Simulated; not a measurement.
## What a change does: single-point calculation on AlCo

System: AlCo (Pm-3m, 2 atoms in the cell).
Method of run A: DFT, PBEsol, plane waves, PAW, Ueff = 5 eV on Co d, no spin polarisation.

The structure derives from a Materials Project entry. Text and figures count atoms from 1; the logs count them from 0 in places.

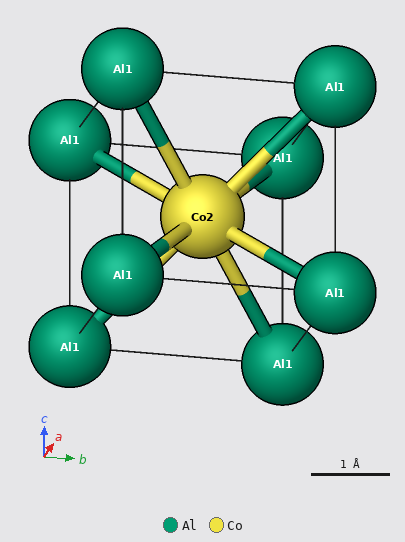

**Figure 1.** The structure as given in the input (ball-and-stick view of the cell of the calculation, set on other vectors, seen at an oblique angle; atoms are numbered from 1 in the order of the input). An atom can appear more than once, as a periodic image. Near neighbours in the periodic cell (some may lie outside the picture): Al has 8 Co at 2.44 Å; Co has 8 Al at 2.44 Å.

Input file, run A:
```yaml
crystal:
  lattice:
    - [3.9917387472, 0.0, 0.0]
    - [-1.9958693736, 3.4569471603, 0.0]
    - [1.9958693736, 1.1523157201, 1.6296205195]
  atoms:
    - { symbol: Al, position: [0.0, 0.0, 0.0] }
    - { symbol: Co, position: [0.0, 0.5, 0.5] }
basis:
  ecutwfc: 420
  ecutrho_ratio: 6
kpoints:
  mp_grid: { grid: [9, 9, 21] }
hamiltonian:
  xc: pbesol
  hubbard: { sites: [{ species: Co, l: d, u_eff: 5.0 }], double_counting: fll }
scf:
  occupations: { method: gaussian, width: 0.1 }
output:
  forces: true
  eigenvalues: true
  stress: true
```

Command:
```bash
dft run input.yaml --threads 2 --pin off --max-ram 5120MiB --backend cpu --events-out ev --progress --plain --runs-dir out
```

Hardware: 2 threads of Arm Neoverse V2, 24 GiB of memory available, shared host.

Output, shortened to warnings, some set-up lines, iterations and results (run A):
```
Warning: crystal.symmetry: narrowed to the stabiliser of the k-point mesh — unitary ops 48 → 4; excluded 44 operations that carry a point of the 9×9×21 mesh (shift [0, 0, 0]) off the mesh (the run samples exactly the mesh kpoints.mp_grid names, as under crystal.symmetry.detect: false, and its converged state has the mesh's symmetry, not the crystal's; ε∞, the Born charges and the force constants …
Basis set: ecut = 420 eV, 461 PW (Γ), FFT grids on a1+a2−a3, −a1+a3, a3, exchange–correlation on 48×48×48 points (8 copies of the dense FFT grid, shifted against one another)
Symmetry: 4 space group operations
k-points: 475 of 1701
Initial density: superposition of atomic densities (chi_scale 0.1, normalization cell, long waves kept (reshape's long-wave potential 0.00 eV rms))
[...]
SCF iter   1: F=—  HF=-5615.253338 eV  |F-HF|=—  |Δ(HF+E_count)|=         —  Δρ=1.15e-1  dr2=2.92e0  ethr=3.10e-3  ⟨swp⟩=4.0  Hψ=30618  notcnv=0
SCF iter   2: F=—  HF=-5615.485607 eV  |F-HF|=—  |Δ(HF+E_count)|=   2.32e-1  Δρ=1.14e-1  dr2=1.28e0  ethr=3.10e-3  ⟨swp⟩=2.6  Hψ=17456  notcnv=0  defer=25
SCF iter   3: F=—  HF=-5615.253125 eV  |F-HF|=—  |Δ(HF+E_count)|=   2.32e-1  Δρ=4.15e-2  dr2=4.02e-1  ethr=3.10e-3  ⟨swp⟩=2.9  Hψ=16116  notcnv=0  defer=16
SCF iter   4: F=—  HF=-5615.236628 eV  |F-HF|=—  |Δ(HF+E_count)|=   1.65e-2  Δρ=1.26e-2  dr2=1.43e-2  ethr=2.01e-3  ⟨swp⟩=2.1  Hψ=9716  notcnv=0  defer=12
SCF iter   5: F=—  HF=-5615.244498 eV  |F-HF|=—  |Δ(HF+E_count)|=   7.87e-3  Δρ=1.01e-2  dr2=1.01e-2  ethr=7.14e-5  ⟨swp⟩=1.0  Hψ=9263  notcnv=0  defer=12
SCF iter   6: F=—  HF=-5615.244372 eV  |F-HF|=—  |Δ(HF+E_count)|=   1.26e-4  Δρ=7.99e-4  dr2=1.37e-4  ethr=5.04e-5  ⟨swp⟩=2.2  Hψ=10015  notcnv=0  defer=12
SCF iter   7: F=—  HF=-5615.244398 eV  |F-HF|=—  |Δ(HF+E_count)|=   2.63e-5  Δρ=1.66e-4  dr2=4.53e-6  ethr=6.83e-7  ⟨swp⟩=2.3  Hψ=8682  notcnv=0  defer=12
SCF iter   8: F=—  HF=-5615.244402 eV  |F-HF|=—  |Δ(HF+E_count)|=   4.11e-6  Δρ=2.79e-5  dr2=5.23e-8  ethr=5.00e-10  ⟨swp⟩=3.7  Hψ=30296  notcnv=0
SCF iter   9: F=-5615.244403 eV  HF=-5615.244403 eV  |F-HF|=1.05e-9  |Δ(HF+E_count)|=   5.03e-8  Δρ=4.74e-6  dr2=2.01e-9  ethr=2.62e-10  ⟨swp⟩=2.0  Hψ=22355  notcnv=0
SCF 1 converged in 9 iterations: F = -5615.244403 eV  dr2 = 2.01e-9
SCF converged after 9 iterations
Free energy (F): -5615.244403 eV
Harris-Foulkes:  -5615.244403 eV  (|F-HF|=1.05e-9)
Internal energy: -5615.241633 eV  (E = F + TS)
E sigma→0 (E₀):  -5615.243018 eV
Entropy (-TS):   -0.002769 eV (-1.385 meV/atom)
Fermi energy:    14.623472 eV
--- Per-component energies (eV) ---
  E_band       = -277.052401
  E_kinetic    = 485.981178
  E_local      = -3655.994668  (includes V_loc(G=0)·N_el)
  E_nonlocal   = 473.884872
  E_hartree    = 1586.051615
  E_xc         = -199.318531
  E_vxc        = -236.516792  (∫ρ·V_xc dr)
  E_hubbard    = 3.412029  (on-site DFT+U / exact-exchange correction)
  E_vhub       = -13.754045  (the Hubbard potential's part of the band-sum identity)
  E_paw        = -1944.087300  (= ΣΔE_a)
  E_vpaw       = -502.759254  (= ΣTr[D̂ρ^β])
  E_aug_tail   = 0.000017  (compensation charges beyond the density's cutoff)
  E_ewald      = -2365.378404
  E_core_change = 0.207558  (= ΣΔE_core)
  E_smearing   = -0.002769  (= −TS)
  E_closure    = 0.000000  (closes the sum)
  Σ components = -5615.244403   (vs F -5615.244403, Δ=0.00e0)
--- Forces (eV/Å), atoms counted from 1 ---
  atom   1  Al     0.00000000     0.00000000     0.00000000
  atom   2  Co     0.00000000     0.00000000     0.00000000
  max |Σ_I F_I| component: 1.26e-29 eV/Å
--- Stress (GPa, compression-positive) ---
       -3.575891      -0.041096       0.038100
       -0.041096      -3.528438       0.021997
        0.038100       0.021997      -3.361753
  P = ⅓ Tr σ = -3.4887 GPa (-34.887 kbar)
Occupation matrices written to [file]
```

The input of run B differs as follows (lines with − go, lines with + come):
```diff
-  ecutrho_ratio: 6
-  hubbard: { sites: [{ species: Co, l: d, u_eff: 5.0 }], double_counting: fll }
```

What does this change do to the results?

The total energies belong to different models, so their difference says nothing on which is more stable or more accurate. The pressure goes from −3.49 to 0.01 GPa. The SCF takes 6 iterations against 9. On the same kind of shared host run B took about 0.4 times as long. The two runs start from different initial densities, which also moves the count.

Output, shortened to warnings, some set-up lines, iterations and results (run B):
```
Warning: crystal.symmetry: narrowed to the stabiliser of the k-point mesh — unitary ops 48 → 4; excluded 44 operations that carry a point of the 9×9×21 mesh (shift [0, 0, 0]) off the mesh (the run samples exactly the mesh kpoints.mp_grid names, as under crystal.symmetry.detect: false, and its converged state has the mesh's symmetry, not the crystal's; ε∞, the Born charges and the force constants …
Basis set: ecut = 420 eV, 461 PW (Γ), FFT grids on a1+a2−a3, −a1+a3, a3, exchange–correlation on 48×40×40 points (8 copies of the dense FFT grid, shifted against one another)
Symmetry: 4 space group operations
k-points: 475 of 1701
Initial density: superposition of atomic densities (neutral atoms: chi_scale 0, normalization atom), corrected by the library's trained network
[...]
SCF iter   1: F=—  HF=-5618.788293 eV  |F-HF|=—  |Δ(HF+E_count)|=         —  Δρ=2.72e-2  dr2=1.02e-1  ethr=1.77e-3  ⟨swp⟩=4.3  Hψ=30722  notcnv=0
SCF iter   2: F=—  HF=-5618.778743 eV  |F-HF|=—  |Δ(HF+E_count)|=   9.55e-3  Δρ=1.20e-2  dr2=2.26e-2  ethr=5.11e-4  ⟨swp⟩=2.0  Hψ=11762  notcnv=0  defer=11
SCF iter   3: F=—  HF=-5618.776300 eV  |F-HF|=—  |Δ(HF+E_count)|=   2.44e-3  Δρ=1.63e-3  dr2=4.39e-4  ethr=1.13e-4  ⟨swp⟩=1.0  Hψ=6660  notcnv=0  defer=11
SCF iter   4: F=—  HF=-5618.776276 eV  |F-HF|=—  |Δ(HF+E_count)|=   2.40e-5  Δρ=2.47e-4  dr2=4.13e-6  ethr=2.20e-6  ⟨swp⟩=2.0  Hψ=7536  notcnv=0  defer=11
SCF iter   5: F=—  HF=-5618.776281 eV  |F-HF|=—  |Δ(HF+E_count)|=   4.94e-6  Δρ=2.50e-5  dr2=5.48e-8  ethr=2.06e-8  ⟨swp⟩=2.3  Hψ=9377  notcnv=0  defer=11
SCF iter   6: F=-5618.776281 eV  HF=-5618.776281 eV  |F-HF|=6.76e-9  |Δ(HF+E_count)|=   1.00e-8  Δρ=8.22e-6  dr2=7.91e-9  ethr=2.74e-10  ⟨swp⟩=2.5  Hψ=23032  notcnv=0
SCF 1 converged in 6 iterations: F = -5618.776281 eV  dr2 = 7.91e-9
SCF converged after 6 iterations
Free energy (F): -5618.776281 eV
Harris-Foulkes:  -5618.776281 eV  (|F-HF|=6.76e-9)
Internal energy: -5618.773053 eV  (E = F + TS)
E sigma→0 (E₀):  -5618.774667 eV
Entropy (-TS):   -0.003228 eV (-1.614 meV/atom)
Fermi energy:    14.870793 eV
--- Per-component energies (eV) ---
  E_band       = -276.270344
  E_kinetic    = 484.959927
  E_local      = -3637.466636  (includes V_loc(G=0)·N_el)
  E_nonlocal   = 468.493115
  E_hartree    = 1570.466222
  E_xc         = -199.698633
  E_vxc        = -236.989868  (∫ρ·V_xc dr)
  E_paw        = -1940.356288  (= ΣΔE_a)
  E_vpaw       = -496.206273  (= ΣTr[D̂ρ^β])
  E_aug_tail   = 0.000085  (compensation charges beyond the density's cutoff)
  E_ewald      = -2365.378404
  E_core_change = 0.207558  (= ΣΔE_core)
  E_smearing   = -0.003228  (= −TS)
  E_closure    = 0.000000  (closes the sum)
  Σ components = -5618.776281   (vs F -5618.776281, Δ=0.00e0)
--- Forces (eV/Å), atoms counted from 1 ---
  atom   1  Al     0.00000000     0.00000000     0.00000000
  atom   2  Co     0.00000000     0.00000000     0.00000000
  max |Σ_I F_I| component: 1.26e-29 eV/Å
--- Stress (GPa, compression-positive) ---
        0.016902       0.039549       0.022404
        0.039549      -0.028765       0.012935
        0.022404       0.012935       0.046455
  P = ⅓ Tr σ = 0.0115 GPa (0.115 kbar)
```

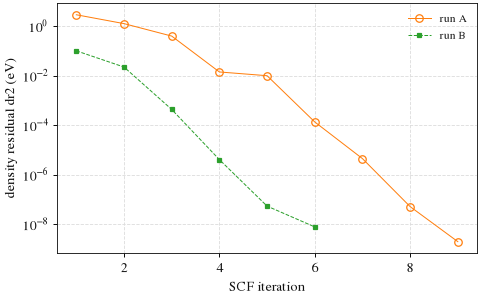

**Figure 2.** Convergence of the two runs: density residual dr2 against the SCF iteration. Run A takes 9 iterations in all, and run B takes 6.

The two runs side by side:

| quantity | run A | run B |
| --- | --- | --- |
| outcome | converged | converged |
| free energy per atom (eV) | −2807.6222 | −2809.3881 |
| energy per atom, smearing taken to zero (eV) | −2807.6215 | −2809.3873 |
| gap on the mesh (eV) | 0.00 | 0.00 |
| pressure (GPa) | −3.49 | 0.01 |
| largest force (eV/Å) | 0.000 | 0.000 |
| SCF iterations | 9 | 6 |
| irreducible k-points | 475 | 475 |
| plane waves at Γ | 461 | 461 |
| wall time (shared host) | 7.5 s | 3 s |

For both runs: Warnings: the k-point mesh lowers the symmetry that the run can use. The run has no spin polarisation, so a magnetic state may lie lower.
